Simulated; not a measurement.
## ZnIn2O4: band-structure calculation (part 1 of 2)

ZnIn2O4 (Fd-3m, 14 atoms in the cell), computed with DFT, PBE with spin-orbit coupling, plane waves, PAW.

The structure derives from a Materials Project entry. The geometry comes from this level: r2SCAN. Figures and captions count atoms from 1; the log counts them from 0 in places.

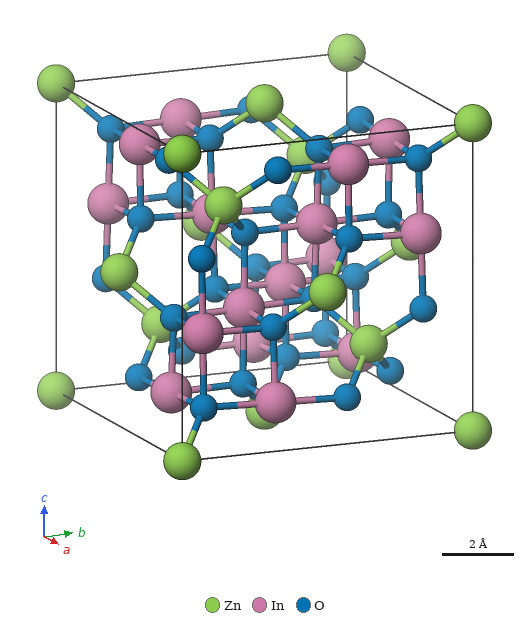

*The input geometry (ball-and-stick view of the cell 4 times as large as that of the calculation, set on its symmetry axes, seen slightly off an axis). An atom can appear more than once, as a periodic image.*

Input
```yaml
crystal:
  lattice:
    - [0.0, 4.4625370742, 4.4625370742]
    - [4.4625370742, 0.0, 4.4625370742]
    - [4.4625370742, 4.4625370742, 0.0]
  atoms:
    - { symbol: Zn, position: [0.25, 0.25, 0.25] }
    - { symbol: Zn, position: [0.0, 0.0, 0.0] }
    - { symbol: In, position: [0.625, 0.625, 0.125] }
    - { symbol: In, position: [0.625, 0.125, 0.625] }
    - { symbol: In, position: [0.125, 0.625, 0.625] }
    - { symbol: In, position: [0.625, 0.625, 0.625] }
    - { symbol: O, position: [0.38097655, 0.38097655, 0.38097655] }
    - { symbol: O, position: [0.8570703499, 0.38097655, 0.38097655] }
    - { symbol: O, position: [0.38097655, 0.8570703499, 0.38097655] }
    - { symbol: O, position: [0.38097655, 0.38097655, 0.8570703499] }
    - { symbol: O, position: [0.86902345, 0.86902345, 0.3929296501] }
    - { symbol: O, position: [0.86902345, 0.3929296501, 0.86902345] }
    - { symbol: O, position: [0.86902345, 0.86902345, 0.86902345] }
    - { symbol: O, position: [0.3929296501, 0.86902345, 0.86902345] }
kpoints:
  mp_grid: { grid: [6, 6, 6] }
  band_path:
    path:
      - [0.0, 0.0, 0.0]
      - [0.5, 0.0, 0.5]
      - [0.625, 0.25, 0.625]
      - [0.375, 0.375, 0.75]
      - [0.5, 0.5, 0.5]
      - [0.5, 0.25, 0.75]
      - [0.0, 0.0, 0.5]
    npoints: 1
hamiltonian:
  xc: pbe
scf:
  occupations: { method: fixed }
  n_extra_bands: 14
magnetization:
  noncollinear: true
  spin_orbit: true
output:
  forces: true
  stress: true
  eigenvalues: true
```

Hardware: 1 × NVIDIA H100 80GB HBM3, 2 threads of AMD EPYC (Zen 3), 1656 GiB of memory available, shared host.

The program's output
```
scf.n_extra_bands = 14 over 124 filled bands (N_el = 124.0): the run solves 138 bands
Engine: dft, x86_64-unknown-linux-gnu
Pseudopotentials: kind: paw_fr
Pseudopotential: Zn, paw_fr, valence charge 12, recommended cutoff 420 eV (normal), Zn.paw#standard-fr
Pseudopotential: In, paw_fr, valence charge 13, recommended cutoff 420 eV (normal), In.paw#standard-fr
Pseudopotential: O, paw_fr, valence charge 6, recommended cutoff 420 eV (normal), O.paw#standard-fr
Functional definition: PBE
  parameter kappa = 0.804
  parameter beta = 0.06672455060314922
  exchange = pbe_x(kappa = kappa, mu = beta*pi^2/3)
  correlation = pbe_c(beta = beta)
non-collinear run that drives no moment, with spin-orbit: no starting moment large enough to seed its density (crystal.atoms[].spin), no starting occupations that ask for one, no magnetisation constraint and no magnetic field, so the semilocal B_xc is pinned to zero
Crystal: 14 atoms, lattice volume = 177.736 Å³
Basis set: ecut = 420 eV, 3479 PW (Γ), exchange–correlation on 90×90×90 points (8 copies of the dense FFT grid, shifted against one another)
Bands: 138, of which v1, the nominal top of the filled ones, is band 124 counted from 1 (123 counted from 0)
Symmetry: 48 space group operations + 48 with time reversal
Magnetic group: BNS 227.129 (UNI 1631), of the structure as read, at distance tolerance 5.6e-5 Å
k-points: 16 of 216
Projection manifold: j_resolved (fully-relativistic pseudo-atomic orbitals)
Non-local potential: Zn, projectors of the file, l = 0: 2, l = 1: 4, l = 2: 6, l = 3: 2
Non-local potential: In, projectors of the file, l = 0: 2, l = 1: 4, l = 2: 4, l = 3: 4
Non-local potential: O, projectors of the file, l = 0: 2, l = 1: 4, l = 2: 2
PAW form: soft (Blöchl's): semilocal exchange-correlation on the pseudo side does not see the compensation charge
PAW one-centre angular grid: Zn, 590 points (default); XC on 64 Gauss nodes
PAW one-centre angular grid: In, 590 points (default); XC on 64 Gauss nodes
PAW one-centre angular grid: O, 110 points (default); XC on 64 Gauss nodes
Initial density: superposition of atomic densities (chi_scale 0.1, normalization cell, long waves kept (reshape's long-wave potential 0.02 eV rms))
Initial wavefunctions: pseudopotential atomic-orbital guess
Functional: x = pbe(κ = 0.804, μ = 0.2195149727645171), c = pbe(β = 0.06672455060314922)
SCF iter   1: F=—  HF=-33579.846650 eV  |F-HF|=—  |Δ(HF+E_count)|=         —  Δρ=8.00e-2  dr2=7.14e0  dr2_m=0.00e0 (ungated)  ethr=3.10e-3  |M|=0.00e0 ∫|m|=0.00e0 μB  |m|>n=0.0e0 m-floor=0.0e0 τ_xc=0.0e0  β_m=0.30  ⟨swp⟩=4.2  Hψ=5076  notcnv=0  defer=156
preconditioner: auto → Resta (q_TF=auto, 2.569 Å⁻¹)  ε∞=5.7  [insulator: Δε(μ)=1.609 eV  Ē_g=14.371 eV  n_scr=58 (ndim 8)  ℏωp=31.0 eV  f_vac=0.000  ε∞_Penn≈5.7]
spin=Noncollinear: Resta preconditioning applied to the charge; magnetization (m_x, m_y, m_z) channels mix plain (no charge-response kernel on spin).
SCF iter   2: F=—  HF=-33578.564738 eV  |F-HF|=—  |Δ(HF+E_count)|=    1.28e0  Δρ=5.09e-2  dr2=3.16e0  dr2_m=0.00e0 (ungated)  ethr=3.10e-3  |M|=0.00e0 ∫|m|=0.00e0 μB  |m|>n=0.0e0 m-floor=0.0e0 τ_xc=0.0e0  β_m=0.54  ⟨swp⟩=2.0  Hψ=1903  notcnv=0  defer=160
SCF iter   3: F=—  HF=-33577.713528 eV  |F-HF|=—  |Δ(HF+E_count)|=   8.51e-1  Δρ=1.42e-2  dr2=2.87e-1  dr2_m=0.00e0 (ungated)  ethr=2.55e-3  |M|=0.00e0 ∫|m|=0.00e0 μB  |m|>n=0.0e0 m-floor=0.0e0 τ_xc=0.0e0  β_m=0.53  ⟨swp⟩=2.0  Hψ=2225  notcnv=0  defer=158
SCF iter   4: F=—  HF=-33577.652811 eV  |F-HF|=—  |Δ(HF+E_count)|=   6.07e-2  Δρ=5.16e-3  dr2=4.14e-2  dr2_m=0.00e0 (ungated)  ethr=2.31e-4  |M|=0.00e0 ∫|m|=0.00e0 μB  |m|>n=0.0e0 m-floor=0.0e0 τ_xc=0.0e0  β_m=0.77  ⟨swp⟩=2.0  Hψ=1600  notcnv=0  defer=160
SCF iter   5: F=—  HF=-33577.675477 eV  |F-HF|=—  |Δ(HF+E_count)|=   2.27e-2  Δρ=2.18e-3  dr2=6.28e-3  dr2_m=0.00e0 (ungated)  ethr=3.34e-5  |M|=0.00e0 ∫|m|=0.00e0 μB  |m|>n=0.0e0 m-floor=0.0e0 τ_xc=0.0e0  β_m=0.77  ⟨swp⟩=2.5  Hψ=1912  notcnv=0  defer=160
SCF iter   6: F=—  HF=-33577.677759 eV  |F-HF|=—  |Δ(HF+E_count)|=   2.28e-3  Δρ=8.31e-4  dr2=1.11e-3  dr2_m=0.00e0 (ungated)  ethr=5.06e-6  |M|=0.00e0 ∫|m|=0.00e0 μB  |m|>n=0.0e0 m-floor=0.0e0 τ_xc=0.0e0  β_m=0.73  ⟨swp⟩=2.0  Hψ=2010  notcnv=0  defer=160
SCF iter   7: F=—  HF=-33577.678476 eV  |F-HF|=—  |Δ(HF+E_count)|=   7.17e-4  Δρ=2.47e-4  dr2=1.19e-4  dr2_m=0.00e0 (ungated)  ethr=8.99e-7  |M|=0.00e0 ∫|m|=0.00e0 μB  |m|>n=0.0e0 m-floor=0.0e0 τ_xc=0.0e0  β_m=0.86  ⟨swp⟩=2.0  Hψ=1993  notcnv=0  defer=160
SCF iter   8: F=—  HF=-33577.677992 eV  |F-HF|=—  |Δ(HF+E_count)|=   4.84e-4  Δρ=5.21e-5  dr2=6.01e-6  dr2_m=0.00e0 (ungated)  ethr=9.63e-8  |M|=0.00e0 ∫|m|=0.00e0 μB  |m|>n=0.0e0 m-floor=0.0e0 τ_xc=0.0e0  β_m=0.93  ⟨swp⟩=2.0  Hψ=1897  notcnv=0  defer=160
SCF iter   9: F=—  HF=-33577.678449 eV  |F-HF|=—  |Δ(HF+E_count)|=   4.56e-4  Δρ=1.85e-5  dr2=4.23e-7  dr2_m=0.00e0 (ungated)  ethr=4.85e-9  |M|=0.00e0 ∫|m|=0.00e0 μB  |m|>n=0.0e0 m-floor=0.0e0 τ_xc=0.0e0  β_m=0.97  ⟨swp⟩=2.1  Hψ=1839  notcnv=0  defer=144
SCF iter  10: F=-33577.678449 eV  HF=-33577.678449 eV  |F-HF|=2.55e-8  |Δ(HF+E_count)|=   5.74e-7  Δρ=3.36e-6  dr2=1.76e-8  dr2_m=0.00e0 (ungated)  ethr=8.06e-11  |M|=0.00e0 ∫|m|=0.00e0 μB  |m|>n=0.0e0 m-floor=0.0e0 τ_xc=0.0e0  ⟨swp⟩=13.0  Hψ=5912  notcnv=0
SCF 1 converged in 10 iterations: F = -33577.678449 eV  dr2 = 1.76e-8
  greatest PAW one-centre occupation: 0.990 electrons in one spin orbital (limit 2), on the In atom at site 5 (counted from 0), in its partial waves of l = 2
```

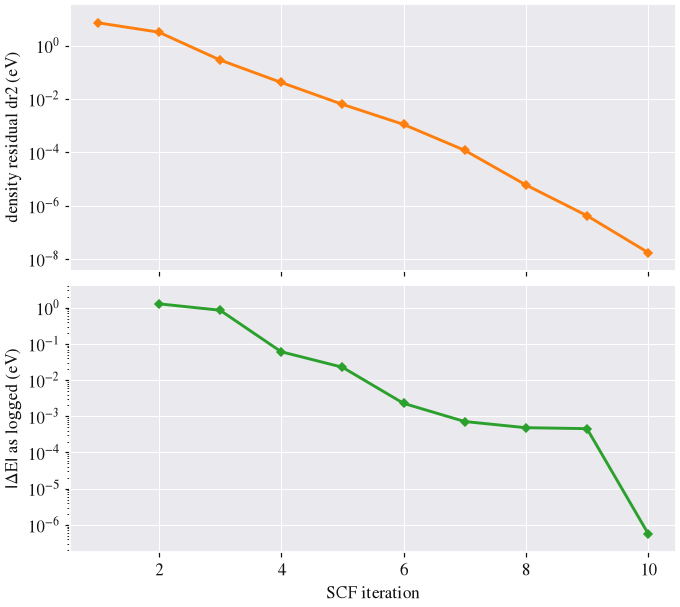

*Convergence of the self-consistent field: density residual dr2 and size of the energy change against the SCF iteration.*

The residual falls at every step.

```
NSCF: frozen V_eff on 7 k-points
SCF converged after 10 iterations
Magnetization: |M| = 0.0000 μB,  M = (+0.0000, +0.0000, +0.0000) μB
Absolute magnetization: 0.0000 μB (∫|m|)
  site 0: m = (+0.0000, +0.0000, +0.0000) μB, |m| = 0.0000 μB  (R = 0.84 Å)
  site 1: m = (+0.0000, +0.0000, +0.0000) μB, |m| = 0.0000 μB  (R = 0.84 Å)
  site 2: m = (+0.0000, +0.0000, +0.0000) μB, |m| = 0.0000 μB  (R = 0.90 Å)
  site 3: m = (+0.0000, +0.0000, +0.0000) μB, |m| = 0.0000 μB  (R = 0.90 Å)
  site 4: m = (+0.0000, +0.0000, +0.0000) μB, |m| = 0.0000 μB  (R = 0.90 Å)
  site 5: m = (+0.0000, +0.0000, +0.0000) μB, |m| = 0.0000 μB  (R = 0.90 Å)
  site 6: m = (+0.0000, +0.0000, +0.0000) μB, |m| = 0.0000 μB  (R = 0.84 Å)
  site 7: m = (+0.0000, +0.0000, +0.0000) μB, |m| = 0.0000 μB  (R = 0.84 Å)
  site 8: m = (+0.0000, +0.0000, +0.0000) μB, |m| = 0.0000 μB  (R = 0.84 Å)
  site 9: m = (+0.0000, +0.0000, +0.0000) μB, |m| = 0.0000 μB  (R = 0.84 Å)
  site 10: m = (+0.0000, +0.0000, +0.0000) μB, |m| = 0.0000 μB  (R = 0.84 Å)
  site 11: m = (+0.0000, +0.0000, +0.0000) μB, |m| = 0.0000 μB  (R = 0.84 Å)
  site 12: m = (+0.0000, +0.0000, +0.0000) μB, |m| = 0.0000 μB  (R = 0.84 Å)
  site 13: m = (+0.0000, +0.0000, +0.0000) μB, |m| = 0.0000 μB  (R = 0.84 Å)
Free energy (F): -33577.678449 eV
Harris-Foulkes:  -33577.678449 eV  (|F-HF|=2.55e-8)
Internal energy: -33577.678449 eV  (E = F + TS)
E sigma→0 (E₀):  -33577.678449 eV
Fermi energy:    8.058638 eV
--- Per-component energies (eV) ---
  E_band       = 64.954529
  E_kinetic    = 2646.909897
  E_local      = -10128.006884  (includes V_loc(G=0)·N_el)
  E_nonlocal   = 3111.472395
  E_hartree    = 4014.102297
  E_xc         = -1718.682321
  E_vxc        = -1246.701928  (∫ρ·V_xc dr)
  E_paw        = -21583.508782  (= ΣΔE_a)
  E_vpaw       = -2346.938521  (= ΣTr[D̂ρ^β])
  E_aug_tail   = 0.018695  (compensation charges beyond the density's cutoff)
  E_ewald      = -9919.983746
  E_smearing   = -0.000000  (= −TS)
  E_closure    = 0.000000  (closes the sum)
  Σ components = -33577.678449   (vs F -33577.678449, Δ=0.00e0)
--- Forces (eV/Å), atoms counted from 1 ---
  atom   1  Zn    -0.00000000    -0.00000000     0.00000000
  atom   2  Zn     0.00000000    -0.00000000     0.00000000
  atom   3  In     0.00000000     0.00000000     0.00000000
  atom   4  In     0.00000000     0.00000000     0.00000000
  atom   5  In     0.00000000    -0.00000000     0.00000000
  atom   6  In     0.00000000    -0.00000000    -0.00000000
  atom   7  O     -0.10300926    -0.10300926    -0.10300926
  atom   8  O     -0.10300926     0.10300926     0.10300926
  atom   9  O      0.10300926    -0.10300926     0.10300926
  atom  10  O      0.10300926     0.10300926    -0.10300926
  atom  11  O     -0.10300926    -0.10300926     0.10300926
  atom  12  O     -0.10300926     0.10300926    -0.10300926
  atom  13  O      0.10300926     0.10300926     0.10300926
  atom  14  O      0.10300926    -0.10300926    -0.10300926
  max |Σ_I F_I| component: 1.80e-16 eV/Å
--- Stress (GPa, compression-positive) ---
        6.145652      -0.000000      -0.000000
        0.000000       6.145652      -0.000000
        0.000000      -0.000000       6.145652
  P = ⅓ Tr σ = 6.1457 GPa (61.457 kbar)
--- Band table (eV; the first three rows and the last of 16) ---
```

Time and hardware: the run behind this (14 atoms in its input) took 14 s of wall time on one NVIDIA H100 GPU, with 2 threads of AMD EPYC 7R13 (Zen 3). The machine was shared, so the time is rough. The program was a development build.
